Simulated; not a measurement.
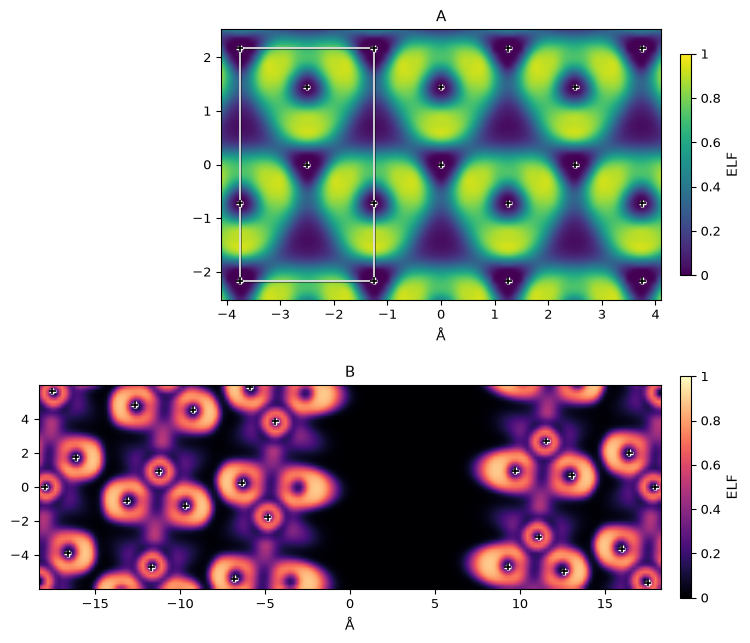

The electron localisation function of 2 systems, each on a plane through atoms (crosses mark nuclei in the plane).

The calculation used DFT PBEsol, scalar-relativistic, plane waves, PAW.

System 1: BN, the (001) plane of the conventional cell. Space group Pmn2₁; not relaxed (largest force 1.6 eV/Å); PAW files of the earlier set (soft_1).

```
CELL_PARAMETERS angstrom
2.50378 0.00000 0.00000
0.00000 4.33667 0.00000
0.00000 0.00000 7.03410
ATOMIC_POSITIONS crystal
B 0.00000 0.08333 0.23584
B 0.50000 0.58333 0.25921
B 0.50000 0.91667 0.73584
B 0.00000 0.41667 0.75921
N 0.00000 0.08333 0.75473
N 0.50000 0.58333 0.74909
N 0.50000 0.91667 0.25473
N 0.00000 0.41667 0.24909
```

System 2: WSe$_{2}$, the (111) plane of the conventional cell. Space group P1; a cell that goes back to a database of computed crystals (as listed there, or changed since), not necessarily the ambient phase; not relaxed (largest force 0.9 eV/Å); PAW files of the earlier set (soft_1).

```
W Se
1.0
    -1.63541   -2.83261    0.00000
     3.27082    0.00000    0.00000
     0.00000    0.00000   35.77870
W Se
4 8
Cartesian
  0.2506 -1.8884 32.4724
  -0.5986 -1.8884 9.9150
  2.2340 -0.9442 25.8641
  1.3848 -0.9442 3.3063
  1.8820 -0.9442 34.1994
  1.0354 -0.9442 11.5869
  0.5968 -1.8884 27.5385
  -0.2544 -1.8884 4.9808
  1.8898 -0.9442 30.7450
  1.0386 -0.9442 8.2402
  0.6000 -1.8884 24.1918
  -0.2466 -1.8884 1.6322
```

**Match each panel to its system.**

Panel A is system 1, BN: the plane holds B and N. B–N (1.45 Å): the ELF peaks at about 0.95 between the atoms: a polar covalent bond. Panel B is system 2, WSe$_{2}$: the plane holds W and Se. W–Se (2.52 Å): the ELF is about 0.50 at the midpoint.

Run times: of two timed runs behind this (PBEsol single point; inputs of 8 to 12 atoms), the shorter took 21 s of wall time and the longer 2.2 min, on 2 to 4 threads of Arm Neoverse N1. Launch command of the longer: `dft run input.yaml --threads 4 --pin off --max-ram 8192MiB --backend cpu --events-out ev --progress --plain --runs-dir out`. The hosts were shared, and the program was a development build.
